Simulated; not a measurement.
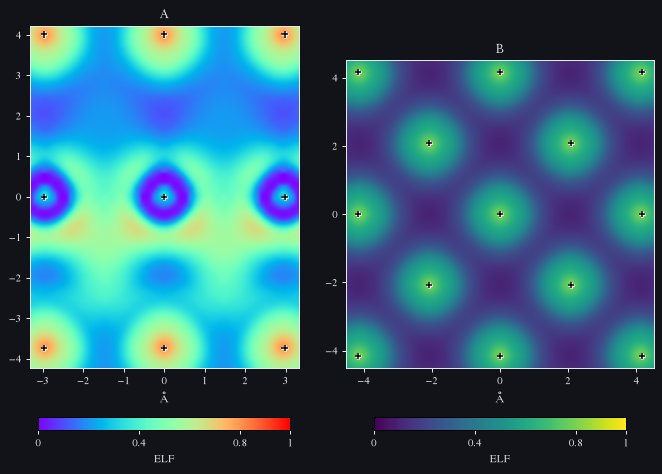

The electron localisation function of 2 systems, each on a plane through atoms (crosses mark nuclei in the plane).

Computed with DFT PBE, scalar-relativistic, plane waves, PAW.

System 1: Au, the (010) plane of the conventional cell. Space group Fm-3m; a structure from a database of computed crystals, not necessarily the ambient phase; computed without spin polarisation.

```
CELL_PARAMETERS angstrom
4.15790 0.00000 0.00000
0.00000 4.15790 0.00000
0.00000 0.00000 4.15790
ATOMIC_POSITIONS crystal
Au 0.00000 0.00000 0.00000
Au 0.50000 0.50000 0.00000
Au 0.50000 0.00000 0.50000
Au 0.00000 0.50000 0.50000
```

System 2: AlAu, the (100) plane of the conventional cell. Space group P4/nmm.

```
Al Au
1.0
     2.97186    0.00000    0.00000
     0.00000    2.97186    0.00000
     0.00000    0.00000    7.75506
Al Au
2 2
Direct
  0.50000 0.00000 0.86944
  0.00000 0.50000 0.13056
  0.50000 0.00000 0.35251
  0.00000 0.50000 0.64749
```

Q: Match each panel to its system.

A: Panel A is system 2, AlAu: the plane holds Al and Au. Au–Au (2.97 Å): the ELF is about 0.20 at the midpoint (no shared electron pair shows on this line). Panel B is system 1, Au: the plane holds Au. Au–Au (2.94 Å): the ELF is about 0.20 at the midpoint (no localised pair shows between them).

Cost: of two timed runs behind this (PBE cell relaxation), the shorter took 3.5 s of wall time and the longer 59 s, on 2 to 8 threads of Intel Xeon at 2.7 GHz. Launch command of the longer: `dft run input.yaml --threads 2 --pin off --max-ram 5120MiB --backend cpu --events-out ev --progress --plain --runs-dir out`. The hosts were shared, so the times are rough. The program was a development build.
